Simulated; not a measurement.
**Mending a single-point calculation on HF**

System: HF (Imm2, 2 atoms in the cell, total charge −6).
Method of the first run: DFT, PBEsol, plane waves, PAW, no spin polarisation.

The structure was made by swapping elements on the sites of another compound; it need not be a known phase. Some settings of this run were made unusual or wrong on purpose. Text and figures count atoms from 1; the logs count them from 0 in places.

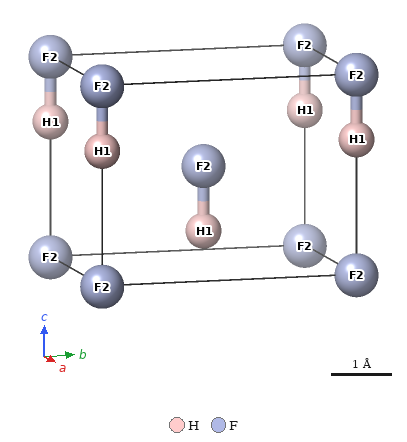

**Figure 1.** The input geometry (ball-and-stick view of the cell 2 times as large as that of the calculation, set on its symmetry axes, seen slightly off an axis; bonded neighbours outside the cell are drawn too; atoms are numbered from 1 in the order of the input). Near neighbours in the crystal (not all of them lie inside the picture): H has 1 F at 1.10 Å; F has 1 H at 1.10 Å.

Input, the first run:
```yaml
crystal:
  lattice:
    - [-1.5979773795, 2.210640659, 1.6992967098]
    - [1.5979773795, -2.210640659, 1.6992967098]
    - [1.5979773795, 2.210640659, -1.6992967098]
  atoms:
    - { symbol: H, position: [0.6727112348, 0.6727112348, 0.0] }
    - { symbol: F, position: [0.9952887652, 0.9952887652, 0.0] }
basis:
  ecutwfc: 420
kpoints:
  mp_grid: { grid: [10, 10, 10] }
hamiltonian:
  xc: pbesol
scf:
  occupations: { method: gaussian, width: 0.02 }
  max_iter: 60
output:
  forces: true
  eigenvalues: true
  stress: true
total_charge: -6
```

Command:
```bash
dft run input.yaml --threads 1 --pin off --max-ram 1331MiB --backend cpu --events-out ev --progress --plain --runs-dir out
```

Hardware: 1 thread of an x86-64 CPU, shared host.

Output, shortened to warnings, some set-up lines, iterations and results (the first run):
```
Basis set: ecut = 420 eV, 479 PW (Γ), exchange–correlation on 48×48×48 points (8 copies of the dense FFT grid, shifted against one another)
Symmetry: 4 space group operations
k-points: 171 of 1000 (time reversal used)
Initial density: superposition of atomic densities (neutral atoms scaled as one to the charged cell's electrons: chi_scale 0, normalization atom), corrected by the library's trained network
[...]
SCF iter   1: F=—  HF=-1156.293106 eV  |F-HF|=—  |Δ(HF+E_count)|=         —  Δρ=2.03e0  dr2=9.59e2  ethr=1.77e-3  ⟨swp⟩=5.3  Hψ=10752  notcnv=0
SCF iter   2: F=—  HF=-1097.846824 eV  |F-HF|=—  |Δ(HF+E_count)|=    5.84e1  Δρ=1.99e0  dr2=5.85e2  ethr=1.77e-3  ⟨swp⟩=13.1  Hψ=23885  notcnv=1  defer=123
SCF iter   3: F=—  HF=-790.829922 eV  |F-HF|=—  |Δ(HF+E_count)|=    3.07e2  Δρ=4.32e-1  dr2=3.13e1  ethr=1.77e-3  ⟨swp⟩=9.7  Hψ=15101  notcnv=0  defer=66
SCF iter   4: F=—  HF=-779.416123 eV  |F-HF|=—  |Δ(HF+E_count)|=    1.14e1  Δρ=1.29e-1  dr2=1.06e0  ethr=1.77e-3  ⟨swp⟩=7.4  Hψ=8884  notcnv=0  defer=77
SCF iter   5: F=—  HF=-779.503947 eV  |F-HF|=—  |Δ(HF+E_count)|=   8.78e-2  Δρ=8.32e-2  dr2=1.25e0  ethr=1.77e-3  ⟨swp⟩=5.2  Hψ=6246  notcnv=0  defer=44
SCF iter   6: F=—  HF=-779.162570 eV  |F-HF|=—  |Δ(HF+E_count)|=   3.41e-1  Δρ=3.06e-2  dr2=1.73e-1  ethr=1.77e-3  ⟨swp⟩=3.5  Hψ=4302  notcnv=0  defer=38
SCF iter   7: F=—  HF=-779.111214 eV  |F-HF|=—  |Δ(HF+E_count)|=   5.14e-2  Δρ=5.11e-3  dr2=4.78e-3  ethr=1.24e-3  ⟨swp⟩=3.4  Hψ=4186  notcnv=0  defer=38
SCF iter   8: F=—  HF=-779.110051 eV  |F-HF|=—  |Δ(HF+E_count)|=   1.16e-3  Δρ=9.57e-4  dr2=1.43e-4  ethr=3.41e-5  ⟨swp⟩=4.4  Hψ=4159  notcnv=0  defer=44
SCF iter   9: F=—  HF=-779.110022 eV  |F-HF|=—  |Δ(HF+E_count)|=   2.96e-5  Δρ=9.49e-5  dr2=8.40e-7  ethr=1.02e-6  ⟨swp⟩=2.6  Hψ=3120  notcnv=0  defer=37
SCF iter  10: F=—  HF=-779.110021 eV  |F-HF|=—  |Δ(HF+E_count)|=   2.09e-7  Δρ=4.37e-5  dr2=2.47e-7  ethr=7.14e-10  ⟨swp⟩=7.9  Hψ=14054  notcnv=0
SCF iter  11: F=-779.110021 eV  HF=-779.110021 eV  |F-HF|=2.61e-10  |Δ(HF+E_count)|=   7.42e-8  Δρ=1.74e-6  dr2=5.56e-10  ethr=7.14e-10  ⟨swp⟩=4.8  Hψ=8154  notcnv=0
SCF 1 converged in 11 iterations: F = -779.110021 eV  dr2 = 5.56e-10
SCF converged after 11 iterations
Free energy (F): -779.110021 eV
Harris-Foulkes:  -779.110021 eV  (|F-HF|=2.61e-10)
Internal energy: -779.109862 eV  (E = F + TS)
E sigma→0 (E₀):  -779.109942 eV
Entropy (-TS):   -0.000160 eV (-0.080 meV/atom)
Fermi energy:    9.933341 eV
--- Per-component energies (eV) ---
  E_band       = -64.301713
  E_kinetic    = 311.274809
  E_local      = -743.533979  (includes V_loc(G=0)·N_el)
  E_nonlocal   = 84.462813
  E_hartree    = 271.859767
  E_xc         = -143.841514
  E_vxc        = -186.779324  (∫ρ·V_xc dr)
  E_paw        = -200.214437  (= ΣΔE_a)
  E_vpaw       = -73.446585  (= ΣTr[D̂ρ^β])
  E_aug_tail   = 0.000860  (compensation charges beyond the density's cutoff)
  E_ewald      = -359.160625
  E_core_change = 0.042443  (= ΣΔE_core)
  E_smearing   = -0.000160  (= −TS)
  E_closure    = -0.000000  (closes the sum)
  E_deformation_potential = -30.302452  (in the stress; not in F)
  Σ components = -779.110021   (vs F -779.110021, Δ=0.00e0)
--- Forces (eV/Å), atoms counted from 1 ---
  atom   1  H      0.00000000    -0.00000000   -10.57155665
  atom   2  F      0.00000000    -0.00000000    10.57157874
  max |Σ_I F_I| component: 2.21e-5 eV/Å
--- Stress (GPa, compression-positive) ---
      176.639392      -0.000000       0.000000
       -0.000000     165.818868      -0.000000
        0.000000      -0.000000     218.828968
  P = ⅓ Tr σ = 187.0957 GPa (1870.957 kbar)
```

What went wrong, and how is the input to be mended?

Answer. The input was spoiled on purpose: a charge that the system can't hold (`total_charge`). So large a charge makes the cell unphysical, and its energy depends on the uniform background. The program still converged; that alone doesn't make its numbers results for the intended system.

A run of the same system that converges differs from this input as follows (lines with − go, lines with + come):
```diff
-  max_iter: 60
-total_charge: -6
```

Output, shortened to warnings, some set-up lines, iterations and results (the second run):
```
Basis set: ecut = 420 eV, 479 PW (Γ), exchange–correlation on 48×48×48 points (8 copies of the dense FFT grid, shifted against one another)
Symmetry: 4 space group operations
k-points: 171 of 1000 (time reversal used)
Initial density: superposition of atomic densities (neutral atoms: chi_scale 0, normalization atom), corrected by the library's trained network
[...]
SCF iter   1: F=—  HF=-815.822644 eV  |F-HF|=—  |Δ(HF+E_count)|=         —  Δρ=8.57e-3  dr2=6.67e-3  ethr=1.77e-3  ⟨swp⟩=4.8  Hψ=9316  notcnv=0
SCF iter   2: F=—  HF=-815.821593 eV  |F-HF|=—  |Δ(HF+E_count)|=   1.05e-3  Δρ=3.63e-3  dr2=1.29e-3  ethr=8.34e-5  ⟨swp⟩=3.0  Hψ=4048  notcnv=0
SCF iter   3: F=—  HF=-815.821473 eV  |F-HF|=—  |Δ(HF+E_count)|=   1.21e-4  Δρ=1.60e-3  dr2=2.59e-4  ethr=1.62e-5  ⟨swp⟩=2.6  Hψ=2671  notcnv=0
SCF iter   4: F=—  HF=-815.821444 eV  |F-HF|=—  |Δ(HF+E_count)|=   2.85e-5  Δρ=1.44e-4  dr2=1.57e-6  ethr=3.24e-6  ⟨swp⟩=2.6  Hψ=2510  notcnv=0
SCF iter   5: F=—  HF=-815.821448 eV  |F-HF|=—  |Δ(HF+E_count)|=   3.53e-6  Δρ=3.62e-5  dr2=9.54e-8  ethr=1.96e-8  ⟨swp⟩=2.5  Hψ=1956  notcnv=0
SCF iter   6: F=-815.821448 eV  HF=-815.821448 eV  |F-HF|=5.57e-10  |Δ(HF+E_count)|=   3.56e-7  Δρ=2.06e-6  dr2=4.91e-10  ethr=1.19e-9  ⟨swp⟩=2.0  Hψ=4751  notcnv=0
SCF 1 converged in 6 iterations: F = -815.821448 eV  dr2 = 4.91e-10
SCF converged after 6 iterations
Free energy (F): -815.821448 eV
Harris-Foulkes:  -815.821448 eV  (|F-HF|=5.57e-10)
Internal energy: -815.821448 eV  (E = F + TS)
E sigma→0 (E₀):  -815.821448 eV
Fermi energy:    -1.947387 eV
--- Per-component energies (eV) ---
  E_band       = -86.011279
  E_kinetic    = 214.168217
  E_local      = -734.170831  (includes V_loc(G=0)·N_el)
  E_nonlocal   = 74.610649
  E_hartree    = 267.519611
  E_xc         = -85.319601
  E_vxc        = -110.001086  (∫ρ·V_xc dr)
  E_paw        = -193.512618  (= ΣΔE_a)
  E_vpaw       = -65.658898  (= ΣTr[D̂ρ^β])
  E_aug_tail   = 0.001308  (compensation charges beyond the density's cutoff)
  E_ewald      = -359.160625
  E_core_change = 0.042443  (= ΣΔE_core)
  E_smearing   = -0.000000  (= −TS)
  E_closure    = 0.000000  (closes the sum)
  Σ components = -815.821448   (vs F -815.821448, Δ=0.00e0)
--- Forces (eV/Å), atoms counted from 1 ---
  atom   1  H      0.00000000     0.00000000     4.61929349
  atom   2  F     -0.00000000     0.00000000    -4.61931076
  max |Σ_I F_I| component: 1.73e-5 eV/Å
--- Stress (GPa, compression-positive) ---
       -0.053626       0.000000       0.000000
        0.000000      -2.063100       0.000000
        0.000000       0.000000     -37.306210
  P = ⅓ Tr σ = -13.1410 GPa (-131.410 kbar)
```

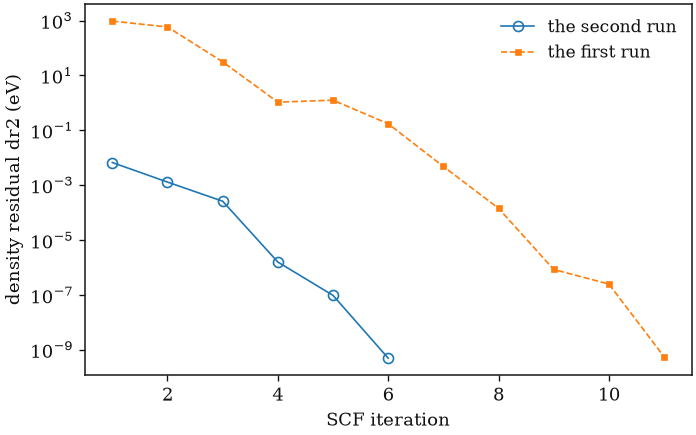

**Figure 2.** Convergence of the two runs: density residual dr2 against the SCF iteration. The second run takes 6 iterations in all, and the first run takes 11.

The two runs side by side:

| quantity | the first run | the second run |
| --- | --- | --- |
| outcome | converged | converged |
| free energy per atom (eV) | −389.5550 | −407.9107 |
| gap on the mesh (eV) | 0.00 | 5.11 |
| pressure (GPa) | 187.10 | −13.14 |
| largest force (eV/Å) | 10.572 | 4.619 |
| SCF iterations | 11 | 6 |
| irreducible k-points | 171 | 171 |
| plane waves at Γ | 479 | 479 |
| wall time (shared host) | 17 s | 6.2 s |

The total energies belong to different systems, so their difference says nothing on which is more stable or more accurate. A gap of 5.11 eV opens on the mesh, where the first run has none. The pressure goes from 187.10 to −13.14 GPa. The largest force goes from 10.572 to 4.619 eV/Å. A charged cell is computed with a uniform neutralising background, so its energy and pressure depend on the cell and aren't those of a real crystal. The SCF takes 6 iterations against 11.
